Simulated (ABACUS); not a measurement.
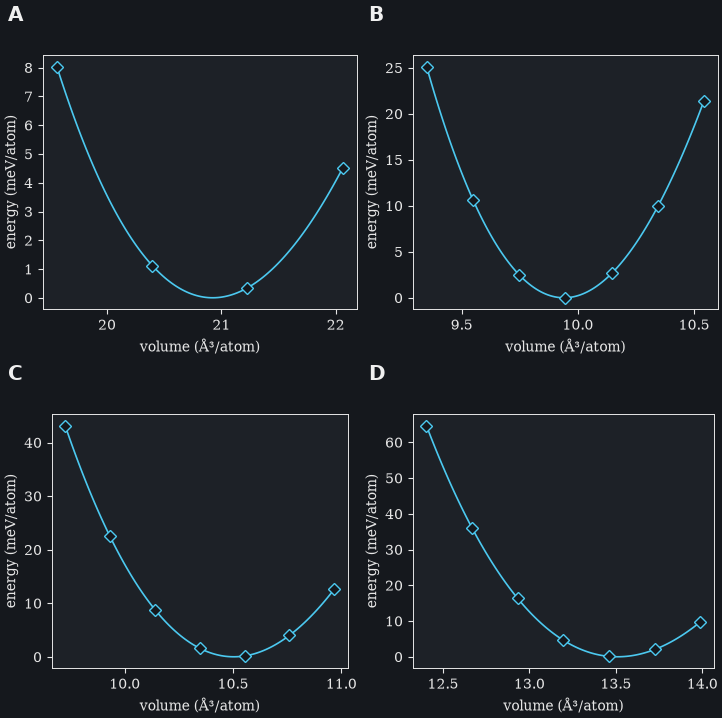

Each panel shows the energy against volume for one of these solids: AlN, P6_3/mmc (No. 194); AlRh, Pm-3m (No. 221); LiBr, Fm-3m (No. 225); SiC, F-43m (No. 216).

How it was computed, with ABACUS 3.10.1: DFT in plane waves or numerical atomic orbitals with pseudopotentials, no spin polarisation; energies at scaled volumes of the given cell, shape and fractions fixed, counted from the fit's minimum, third-order Birch-Murnaghan fit. Level: PBE.

> Match the panels to the solids.

A is LiBr (energy from 0.34 meV/atom to 8.03 meV/atom, V0 20.92 Å³/atom, B0 25.7 GPa); B is AlN (energy from 0.00 meV/atom to 25.08 meV/atom, V0 9.94 Å³/atom, B0 207 GPa); C is SiC (energy from 0.15 meV/atom to 43.13 meV/atom, V0 10.5 Å³/atom, B0 212 GPa); D is AlRh (energy from 0.11 meV/atom to 64.61 meV/atom, V0 13.51 Å³/atom, B0 196 GPa).

For AlN, limits of the calculation: shape and atomic fractions are frozen while scaling, which makes layered, chain and framework solids too stiff.

Cost: 29 timed runs behind this (PBE equation of state; inputs of 2 to 4 atoms) took 3.6 to 97 s of wall time each (median 9.6 s), on 4 MPI ranks of various AMD EPYC and Intel Xeon processors. Launch command: `OMP_NUM_THREADS=1 mpirun -np 4 abacus > log`. The hosts were shared, so the times are rough.
